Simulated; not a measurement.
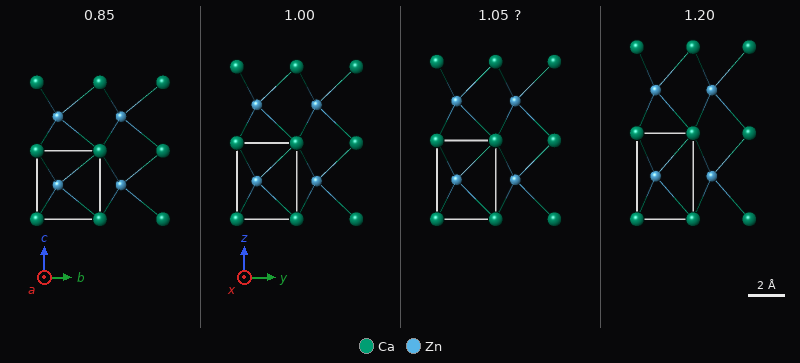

Energy scan for solid CaZn (P-6m2), in which the ratio of the cell's length along z to its lengths across, counted as 1 for the reference, is changed at fixed volume (a c/a path), with the atoms kept at their fractional coordinates. x, y and z are the Cartesian axes of the input. The picture is a ball-and-stick view of the cell of the calculation, repeated 2 × 2 × 2 with one cell outlined, seen along the a axis.

Computed with DFT PBE, scalar-relativistic, plane waves, PAW. Set-up: plane-wave cutoff 420 eV; k-point mesh 15 × 15 × 12; occupations gaussian; smearing width 0.15 eV; no spin polarisation. Energies (free energies at the smearing named) are counted from the cell as listed in its source, which wasn't relaxed.

```json
{"axial ratio over its reference value": "0.85", "E − E(ref) (meV/atom)": "11.2"}
{"axial ratio over its reference value": "0.92", "E − E(ref) (meV/atom)": "−0.4"}
{"axial ratio over its reference value": "0.96", "E − E(ref) (meV/atom)": "−1.6"}
{"axial ratio over its reference value": "1.00", "E − E(ref) (meV/atom)": "0.0"}
{"axial ratio over its reference value": "1.05", "E − E(ref) (meV/atom)": "?"}
{"axial ratio over its reference value": "1.10", "E − E(ref) (meV/atom)": "14.3"}
{"axial ratio over its reference value": "1.20", "E − E(ref) (meV/atom)": "43.7"}
```

### Fill in the missing row.

A straight line between the two neighbours gives 7.2 meV/atom. A cubic through the four nearest rows (0.96, 1.00, 1.10, 1.20) gives, with Lagrange weights, (−0.2790)(−1.6) + (0.8437)(0.0) + (0.4821)(14.3) + (−0.0469)(43.7) = 5.3 meV/atom. The calculation gives 5.1 meV/atom, so the cubic is 0.2 meV/atom too high and the straight line 2.1 meV/atom too high, as the curve bends upwards here.

The whole profile:

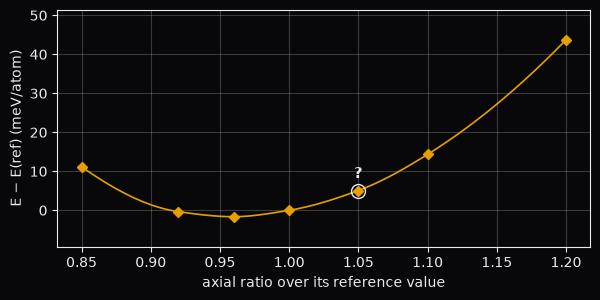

Timing: 7 of the runs behind this (PBE single point; inputs of 2 atoms) took 23 to 26 s of wall time each (median 25 s), on one thread (processor not recorded). The program was a development build.
